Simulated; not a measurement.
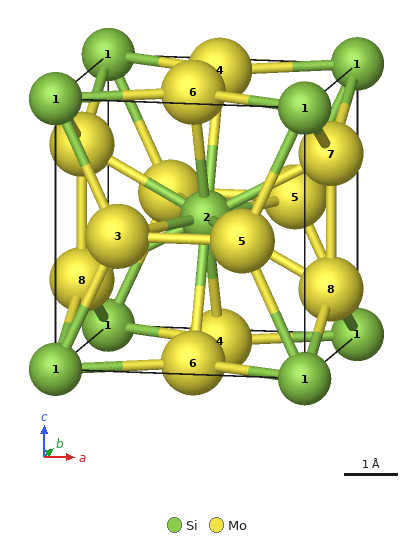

Figure 1. The input geometry (ball-and-stick view of the cell of the calculation, seen slightly off an axis; atoms are numbered from 1 in the order of the input). An atom can appear more than once, as a periodic image.

# Run report: Mo₃Si, single-point calculation

System: Mo₃Si (8 atoms in the cell).
Method: DFT, PBEsol, plane waves, PAW, no spin polarisation.

The structure derives from an entry of the Crystallography Open Database. Some settings of this run were made unusual or wrong on purpose. Figures and captions count atoms from 1; the log counts them from 0 in places.

Input file:
```yaml
crystal:
  lattice:
    - [4.8615851677, 0.0, 0.0]
    - [0.0, 4.8615851677, 0.0]
    - [0.0, 0.0, 5.2505119811]
  atoms:
    - { symbol: Si, position: [0.0, 0.0, 0.0] }
    - { symbol: Si, position: [0.5, 0.5, 0.5] }
    - { symbol: Mo, position: [0.25, 0.0, 0.5] }
    - { symbol: Mo, position: [0.5, 0.75, 0.0] }
    - { symbol: Mo, position: [0.75, 0.0, 0.5] }
    - { symbol: Mo, position: [0.5, 0.25, 0.0] }
    - { symbol: Mo, position: [0.0, 0.5, 0.75] }
    - { symbol: Mo, position: [0.0, 0.5, 0.25] }
basis:
  ecutwfc: 420
kpoints:
  mp_grid: { grid: [1, 1, 1] }
hamiltonian:
  xc: pbesol
scf:
  occupations: { method: gaussian, width: 0.15 }
  max_iter: 75
output:
  forces: true
  eigenvalues: true
  stress: true
```

Run on 2 threads of AMD EPYC (Zen 3), 189 GiB of memory available, shared host.

Run as:
```bash
dft run input.yaml --threads 2 --pin off --max-ram 5120MiB --backend cpu --events-out ev --progress --plain --runs-dir out
```

The program's output:
```
Engine: dft, x86_64-unknown-linux-gnu
Pseudopotentials: kind: paw
Pseudopotential: Si, paw, valence charge 4, recommended cutoff 420 eV (normal), Si.paw
Pseudopotential: Mo, paw, valence charge 14, recommended cutoff 420 eV (normal), Mo.paw
Functional definition: PBEsol
  exchange = pbesol_x
  correlation = pbesol_c
Crystal: 8 atoms, lattice volume = 124.096 Å³
Basis set: ecut = 420 eV, 2437 PW (Γ), exchange–correlation on 72×72×72 points (8 copies of the dense FFT grid, shifted against one another)
Bands: 56, of which v1, the nominal top of the filled ones, is band 46 counted from 1 (45 counted from 0)
Symmetry: 16 space group operations
Space group: P42/mmc (ITA 131), of the structure as read, at distance tolerance 5.0e-5 Å
k-points: 1
Non-local potential: Si, projectors of the file, l = 0: 2, l = 1: 2, l = 2: 2
Non-local potential: Mo, projectors of the file, l = 0: 3, l = 1: 2, l = 2: 2, l = 3: 1
PAW form: soft (Blöchl's): semilocal exchange-correlation on the pseudo side does not see the compensation charge
PAW frozen core: Si, regenerated for the run's functional, and the local potential with it (the file was generated under x = pbe(κ = 0.804, μ = 0.2195149727645171), c = pbe(β = 0.06672455060314922))
PAW frozen core: Mo, regenerated for the run's functional, and the local potential with it (the file was generated under x = pbe(κ = 0.804, μ = 0.2195149727645171), c = pbe(β = 0.06672455060314922))
PAW one-centre angular grid: Si, 110 points (default); XC on 64 Gauss nodes
PAW one-centre angular grid: Mo, 590 points (default); XC on 64 Gauss nodes
Initial density: superposition of atomic densities (neutral atoms: chi_scale 0, normalization atom), corrected by the library's trained network
Initial wavefunctions: pseudopotential atomic-orbital guess
Functional: x = pbesol(κ = 0.804, μ = 0.12345679012345678), c = pbesol(β = 0.046)
SCF iter   1: F=—  HF=-30633.517712 eV  |F-HF|=—  |Δ(HF+E_count)|=         —  Δρ=3.05e-2  dr2=1.05e0  ethr=1.77e-3  ⟨swp⟩=5.0  Hψ=188  notcnv=0
preconditioner: auto → Resta (q_TF=auto, 2.596 Å⁻¹)  ε∞=16.2  [insulator: Δε(μ)=0.350 eV  Ē_g=5.667 eV  σ=0.150 eV  W_gap=0.50  n_scr=32 (ndim 8)  ℏωp=22.1 eV  f_vac=0.000  D(μ)=15.18/eV (n_scr^D=218)  ε∞_Penn≈16.2]
SCF iter   2: F=—  HF=-30633.247504 eV  |F-HF|=—  |Δ(HF+E_count)|=   2.70e-1  Δρ=1.51e-2  dr2=2.85e-1  ethr=1.14e-3  ⟨swp⟩=2.0  Hψ=68  notcnv=0
SCF iter   3: F=—  HF=-30633.173322 eV  |F-HF|=—  |Δ(HF+E_count)|=   7.42e-2  Δρ=7.05e-3  dr2=6.56e-2  ethr=3.09e-4  ⟨swp⟩=2.0  Hψ=77  notcnv=0
SCF iter   4: F=—  HF=-30633.165731 eV  |F-HF|=—  |Δ(HF+E_count)|=   7.59e-3  Δρ=2.36e-3  dr2=9.11e-3  ethr=7.13e-5  ⟨swp⟩=2.0  Hψ=63  notcnv=0
SCF iter   5: F=—  HF=-30633.164835 eV  |F-HF|=—  |Δ(HF+E_count)|=   8.96e-4  Δρ=1.22e-3  dr2=2.70e-3  ethr=9.90e-6  ⟨swp⟩=1.0  Hψ=55  notcnv=0
SCF iter   6: F=—  HF=-30633.164510 eV  |F-HF|=—  |Δ(HF+E_count)|=   3.25e-4  Δρ=4.69e-4  dr2=3.97e-4  ethr=2.93e-6  ⟨swp⟩=1.0  Hψ=55  notcnv=0
SCF iter   7: F=—  HF=-30633.164466 eV  |F-HF|=—  |Δ(HF+E_count)|=   4.36e-5  Δρ=8.76e-5  dr2=1.31e-5  ethr=4.31e-7  ⟨swp⟩=2.0  Hψ=57  notcnv=0
SCF iter   8: F=—  HF=-30633.164508 eV  |F-HF|=—  |Δ(HF+E_count)|=   4.17e-5  Δρ=5.86e-6  dr2=6.52e-8  ethr=1.09e-10  ⟨swp⟩=9.0  Hψ=252  notcnv=0
SCF iter   9: F=-30633.164508 eV  HF=-30633.164508 eV  |F-HF|=4.76e-9  |Δ(HF+E_count)|=   1.33e-8  Δρ=1.55e-6  dr2=5.56e-9  ethr=7.09e-11  ⟨swp⟩=2.0  Hψ=193  notcnv=0
SCF 1 converged in 9 iterations: F = -30633.164508 eV  dr2 = 5.56e-9
  greatest PAW one-centre occupation: 0.999 electrons in one spin orbital (limit 2), on the Mo atom at site 2 (counted from 0), in its partial waves of l = 0
SCF converged after 9 iterations
Free energy (F): -30633.164508 eV
Harris-Foulkes:  -30633.164508 eV  (|F-HF|=4.76e-9)
Internal energy: -30632.944176 eV  (E = F + TS)
E sigma→0 (E₀):  -30633.054342 eV
Entropy (-TS):   -0.220331 eV (-27.541 meV/atom)
Fermi energy:    19.670787 eV
--- Per-component energies (eV) ---
  E_band       = -456.889280
  E_kinetic    = 2727.947751
  E_local      = -5813.147763  (includes V_loc(G=0)·N_el)
  E_nonlocal   = 921.432004
  E_hartree    = 2024.959172
  E_xc         = -1203.935796
  E_vxc        = -1464.955629  (∫ρ·V_xc dr)
  E_paw        = -19862.383287  (= ΣΔE_a)
  E_vpaw       = -878.082731  (= ΣTr[D̂ρ^β])
  E_aug_tail   = 0.000252  (compensation charges beyond the density's cutoff)
  E_ewald      = -9429.135425
  E_core_change = 1.318917  (= ΣΔE_core)
  E_smearing   = -0.220331  (= −TS)
  E_closure    = -0.000000  (closes the sum)
  Σ components = -30633.164508   (vs F -30633.164508, Δ=0.00e0)
--- Forces (eV/Å), atoms counted from 1 ---
  atom   1  Si    -0.00000000     0.00000000     0.00000000
  atom   2  Si     0.00000000    -0.00000000     0.00000000
  atom   3  Mo     1.13195835     0.00000000     0.00000000
  atom   4  Mo     0.00000000     1.13195835     0.00000000
  atom   5  Mo    -1.13195835     0.00000000     0.00000000
  atom   6  Mo     0.00000000    -1.13195835     0.00000000
  atom   7  Mo    -0.00000000     0.00000000     0.00000000
  atom   8  Mo    -0.00000000     0.00000000     0.00000000
  max |Σ_I F_I| component: 4.44e-16 eV/Å
--- Stress (GPa, compression-positive) ---
      -23.304605       0.000000       0.000000
        0.000000     -23.304605       0.000000
        0.000000       0.000000     -17.591170
  P = ⅓ Tr σ = -21.4001 GPa (-214.001 kbar)
--- Band table (eV) ---
  k-point 0: bands = ["-42.6754", "-42.6189", "-42.4910", "-42.3237", "-42.2456", "-42.2456", "-18.0946", "-18.0424", "-17.6055", "-16.8647", "-16.8647", "-16.7420", "-16.4393", "-16.4125", "-16.3507", "-16.3386", "-16.3386", "-16.3173", "-16.3173", "-16.2610", "-16.1802", "-16.1802", "-15.6185", "-15.6185", "7.9463", "9.4689", "13.1608", "13.1608", "13.3932", "13.5303", "13.6851", "13.6851", "13.8680", "13.8818", "14.3350", "15.0190", "15.6322", "15.6322", "15.8204", "16.3668", "16.3668", "16.7344", "16.7948", "17.1185", "19.4382", "19.6865", "19.6865", "19.7894", "20.1541", "20.1541", "20.4974", "20.7677", "21.0715", "21.0914", "21.1473", "21.1860"]
```

What the run reported:

```json
{"quantity": "outcome", "value": "converged"}
{"quantity": "space group (tolerance 0.01 Å)", "value": "P4₂/mmc (131)"}
{"quantity": "electrons treated", "value": "92"}
{"quantity": "free energy", "value": "−30633.1645 eV"}
{"quantity": "Fermi energy", "value": "19.671 eV"}
{"quantity": "gap on the k-point mesh", "value": "none (metallic)"}
{"quantity": "pressure", "value": "−21.40 GPa"}
{"quantity": "largest force (length of the vector)", "value": "1.132 eV/Å"}
{"quantity": "wall time", "value": "4.7 s (CPU time 3.2 s)"}
{"quantity": "peak memory", "value": "0.32 GiB"}
```

A setting was made wrong on purpose: one k-point for a small cell (`kpoints.mp_grid.grid`). One point cannot sample the zone of a small cell. The run converged all the same; its numbers are those of the faulty input and shouldn't be used.
